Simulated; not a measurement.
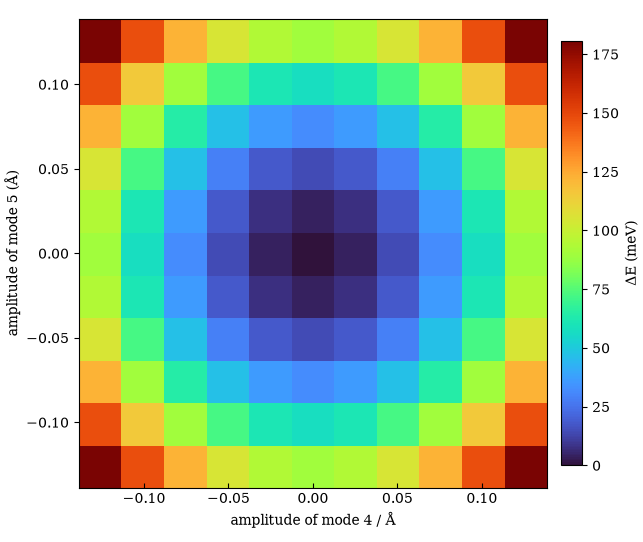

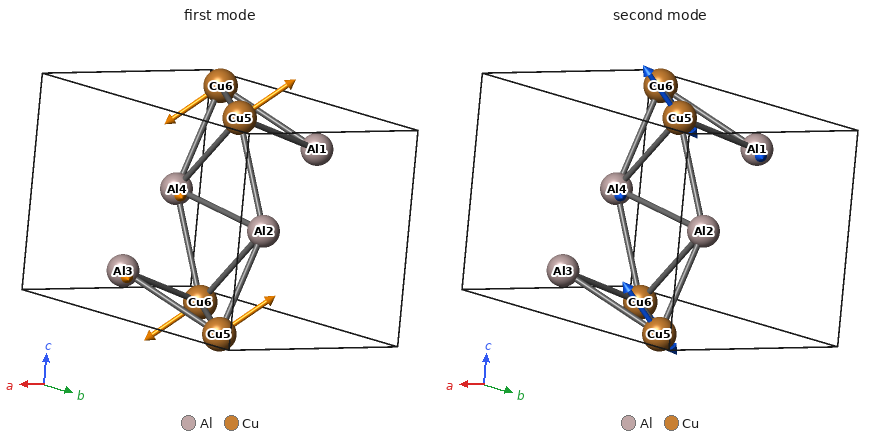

Energy landscape of Al₂Cu (I4/mcm, No. 140; 6 atoms in the cell). 
- The energy is mapped over two normal modes frozen in (zone-centre modes of the 6-atom cell of this scan).
- First axis: amplitude of mode 4 (149 cm⁻¹), largest displacement. Second axis: amplitude of mode 5 (149 cm⁻¹), largest displacement.
- Nothing is relaxed (the cell and all other modes fixed).
- The scan uses an 11 × 11 grid; 21 points were computed and 100 follow by symmetry.
- Points are written as (first, second).
- Energies are in meV per cell, from the lowest grid point.
- These are results of DFT LDA, scalar-relativistic, plane waves, PAW, not measurements. Settings: cutoff 520 eV, k-mesh 10×10×10, gaussian smearing 0.15 eV, no spin polarisation.

Drawn: one coloured cell a grid point. The second picture is the structure at the lowest point

> Describe this landscape.

The lowest grid point is at (0.000 Å, 0.000 Å). It is the only kind of minimum in the scanned range. The highest grid point, (−0.126 Å, −0.126 Å), lies 181 meV above the lowest.

The values on the grid:

```
second ↓, first →  −0.126  −0.101  −0.076  −0.050  −0.025  0.000  0.025  0.050  0.076  0.101  0.126
            0.126     181     148     123     105      94     90     94    105    123    148    181
            0.101     148     115      90      72      61     58     61     72     90    115    148
            0.076     123      90      65      47      36     32     36     47     65     90    123
            0.050     105      72      47      29      18     14     18     29     47     72    105
            0.025      94      61      36      18       7      4      7     18     36     61     94
            0.000      90      58      32      14       4      0      4     14     32     58     90
           −0.025      94      61      36      18       7      4      7     18     36     61     94
           −0.050     105      72      47      29      18     14     18     29     47     72    105
           −0.076     123      90      65      47      36     32     36     47     65     90    123
           −0.101     148     115      90      72      61     58     61     72     90    115    148
           −0.126     181     148     123     105      94     90     94    105    123    148    181
```

The whole map (21 points run) took 3.7 min on 4 threads of Intel(R) Xeon(R) 6975P-C (Granite Rapids), on a shared host.

PAW datasets: the set soft_1.
